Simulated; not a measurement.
# Calculations on GeS and related structures

Part 1: Relaxation

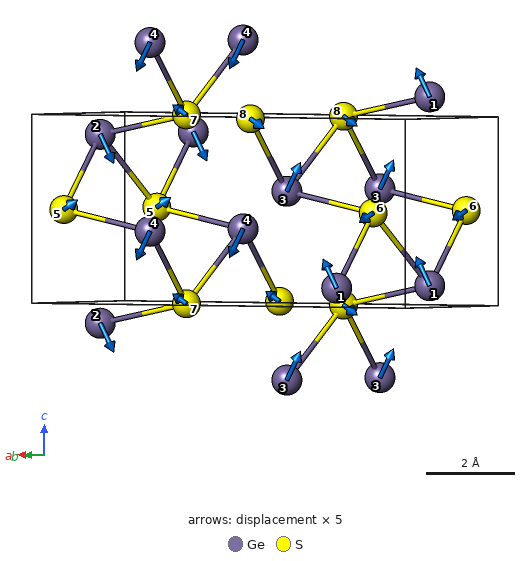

This is a relaxation of solid GeS (set up in Pnma). The starting structure is drawn; blue arrows show the displacements (the part carried along by the change of the cell is left out), magnified 5 times.

Style: ball-and-stick. Shown: the cell of the calculation, from a free direction.

The calculation used an electronic-structure code, DFT r2SCAN, scalar-relativistic, plane waves, PAW. (plane-wave cutoff 500 eV; k-point mesh 4 × 8 × 6; occupations gaussian; smearing width 0.02 eV; no spin polarisation; cell and atoms relaxed; force threshold 0.005 eV/Å; at most 80 steps)

What happened in the run?

Answer. The largest moves relative to the cell, 0.16 Å, are those of Ge1, Ge2, Ge3 and Ge4. Ge4 goes roughly along [1 0 −3]. Largest moves by element: Ge 0.16 Å, S 0.09 Å. The volume changes by +7.9 %, with a 10.440 → 10.832 Å (+3.8 %), b 3.650 → 3.590 Å (−1.7 %), c 4.300 → 4.547 Å (+5.7 %). Some distances before and after: Ge1–S6 2.497 → 2.420 Å, Ge1–S8 2.457 → 2.440 Å. Among the angles between lasting bonds that change: Ge2–S7–Ge4 103.8° → 107.5°, S5–Ge2–S7 91.0° → 93.8°. The space group stays Pnma (No. 62). After 7 accepted moves (8 points after the start) the energy has fallen by 28.1 meV per atom. The largest force component goes from 0.55 to 0.0027 eV/Å. Pressure: −0.85 GPa at the start and 0.01 GPa at the end. At 1 point the geometry stayed and the basis and grid were re-selected for the new cell (energy shift of 0.4 meV per atom at most each time).

Limits of the set-up: without a dispersion correction the spacing of layers or molecules that only dispersion holds together is unreliable.

Part 2: Relaxation

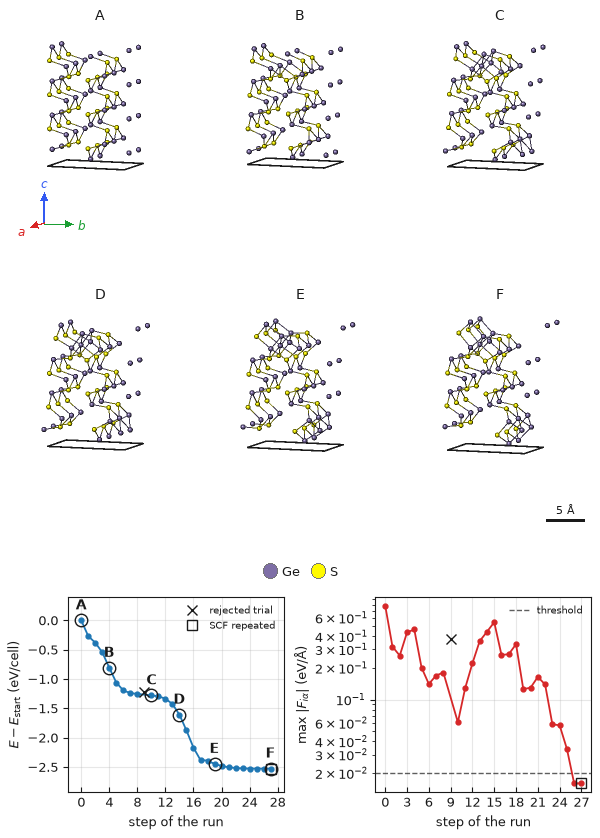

Frames of a relaxation of a slab of composition Ge$_{7}$S$_{6}$ (cut from the Pnma phase), marked on the history of the run. The picture is a ball-and-stick view of the 2 × 1 repeat of the cell, outlined in the plane, without the vacuum (origin shifted), seen slightly off an axis.

Case: (0 0 1) slab, atoms relaxed. The slab is the (0 0 1) face of GeS.

Method: DFT r2SCAN, scalar-relativistic, plane waves, PAW. (plane-wave cutoff 500 eV; k-point mesh 8 × 3 × 1; occupations gaussian; smearing width 0.05 eV; no spin polarisation; dipole correction; atoms relaxed in a fixed cell; force threshold 0.02 eV/Å; at most 60 steps)

> What happens along the run?

The energy falls by 2.526 eV per cell of the calculation in 25 accepted moves (27 points after the start). Largest force component: 0.78 eV/Å at the start, 0.016 eV/Å at the end. The line search rejected the trial step at point 9 of the run, counted from 0. 1 step only repeated the SCF at the same geometry. The largest moves relative to the structure's centre, 2.66 Å, are those of Ge atoms. By element the largest moves are Ge 2.66 Å, S 1.61 Å. The cell doesn't change. Some distances before and after: Ge–Ge 5.515 → 2.600 Å, Ge–Ge 3.529 → 2.497 Å, Ge–S 3.519 → 2.710 Å, Ge–S 2.440 → 2.275 Å. New near contacts form, among them: Ge–S (3.52 → 2.71 Å). Among the angles between lasting bonds that change: Ge–S–Ge 107.5° → 120.0°, Ge–S–Ge 107.5° → 97.5°, Ge–S–Ge 107.5° → 114.6°. The run took 51 min on 4 threads of Intel(R) Xeon(R) Platinum 8259CL CPU @ 2.50GHz (Skylake/Cascade Lake) (shared host), peak memory 6.5 GiB. Energy changes below include the shifts from bases selected anew. From step 0 to 4: Ge atoms move most (0.68 Å), energy −0.809 eV per cell of the calculation. From step 4 to 10: S atoms move most (0.57 Å), energy −0.469 eV per cell of the calculation. From step 10 to 14: Ge atoms move most (0.63 Å), energy −0.329 eV per cell of the calculation. From step 14 to 19: Ge atoms move most (0.75 Å), energy −0.839 eV per cell of the calculation. From step 19 to 27: Ge atoms move most (0.69 Å), energy −79.7 meV per cell of the calculation.

```csv
step,"E − E(0), meV/atom","largest force component, eV/Å",note
0,0.00,0.7838,
1,-10.33,0.3191,
2,-14.60,0.2622,
3,-20.93,0.4354,
4,-31.12,0.4656,
5,-40.77,0.2019,
6,-45.90,0.1409,
7,-47.64,0.1696,
8,-48.15,0.1811,
9,-46.97,0.3796,rejected
10,-49.14,0.0609,
11,-49.75,0.1286,
12,-51.28,0.2215,
13,-54.80,0.3605,
14,-61.81,0.4420,
15,-72.13,0.5455,
16,-83.42,0.2662,
17,-91.55,0.2704,
18,-91.87,0.3369,
19,-94.09,0.1258,
20,-95.40,0.1299,
21,-96.27,0.1645,
22,-96.74,0.1394,
23,-97.03,0.0583,
24,-97.11,0.0570,
25,-97.13,0.0340,
26,-97.15,0.0160,
27,-97.15,0.0160,"same geometry, SCF repeated"
```

Part 3: A change

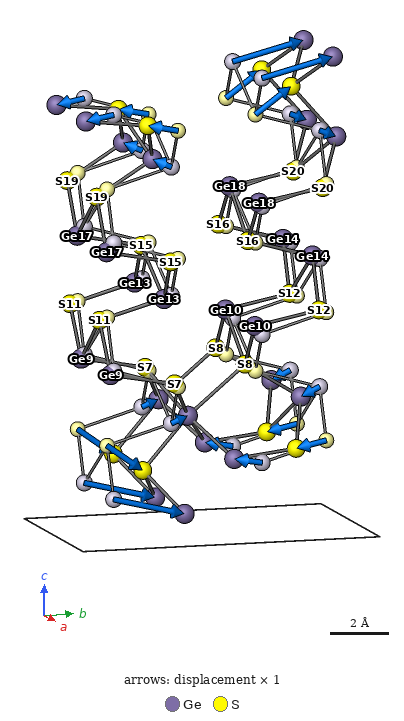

A (0 0 1) slab of GeS as cut from the relaxed bulk, drawn pale, and a changed version of it, drawn solid. The blue arrows show how the atoms are displaced, at true length. A ball-and-stick model of the 2 × 1 repeat of the cell, outlined in the plane, without the vacuum, seen slightly off an axis.

Theory: DFT r2SCAN, scalar-relativistic, plane waves, PAW. Settings: plane-wave cutoff 500 eV; occupations gaussian; no spin polarisation. The k-mesh is chosen for each cell (4×8×6, 8×3×1). Smearing widths differ between the runs.

Describe the change and its computed effect.

Answer. The atoms of the slab are relaxed at the bulk's in-plane cell. The slab isn't stoichiometric; relaxing it gains 0.523 J/m². The top spacing, between the Ge and Ge planes, goes from 1.04 to 1.86 Å (+79.1 %), the bottom one (Ge to Ge) from 1.04 to 1.86 Å (+79.1 %). The work function of the top face goes from 3.80 to 4.11 eV. The cell stays as it was. The largest moves relative to the structure's centre, 2.66 Å, are those of Ge atoms. Largest moves by element: Ge 2.66 Å, S 1.61 Å. Near-neighbour distances before and after: Ge–Ge 3.529 → 2.497 Å, Ge–S 3.519 → 2.710 Å, Ge–S 2.440 → 2.275 to 2.484 Å, Ge–S 2.420 → 2.423 to 2.540 Å. New contacts form: Ge–S (3.52 → 2.71 Å).

Limits of the set-up: without a dispersion correction the spacing of layers or molecules that only dispersion holds together is unreliable.
